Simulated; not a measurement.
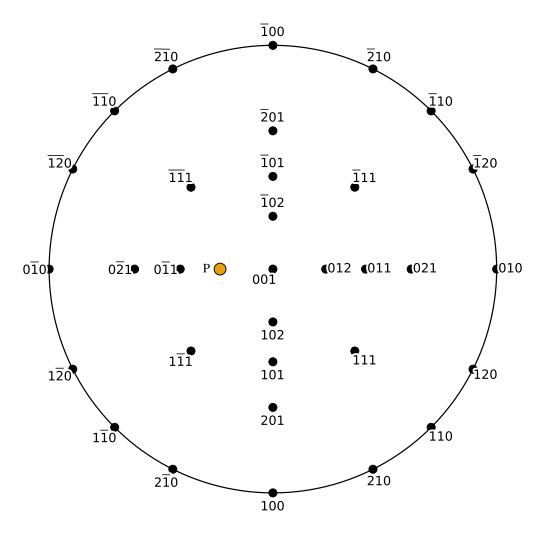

Crystal: LiPb, the geometry relaxed at a target pressure of 12 GPa with the program, DFT PBE, scalar-relativistic, plane waves, PAW. Stereographic projection of plane normals (upper hemisphere) centred on (0 0 1). Geometry calculated from the standardised cell; symmetry tolerance 0.002 Å.

a = 3.314 Å, b = 3.314 Å, c = 3.314 Å, α = 90.00°, β = 90.00°, γ = 90.00°.

Index the pole marked P.

Answer. P is (0 −1 2), 26.6° from the centre.

What is the angle between the normals of (1 −1 1) and (−1 0 1), and what are their d_hkl = 1/|g|?

Answer. 90.0°; d = 1.913 Å and 2.343 Å.

The run behind this (2 atoms in its input) took 32 s (wall time) on one thread (processor not recorded). The program was a development build.
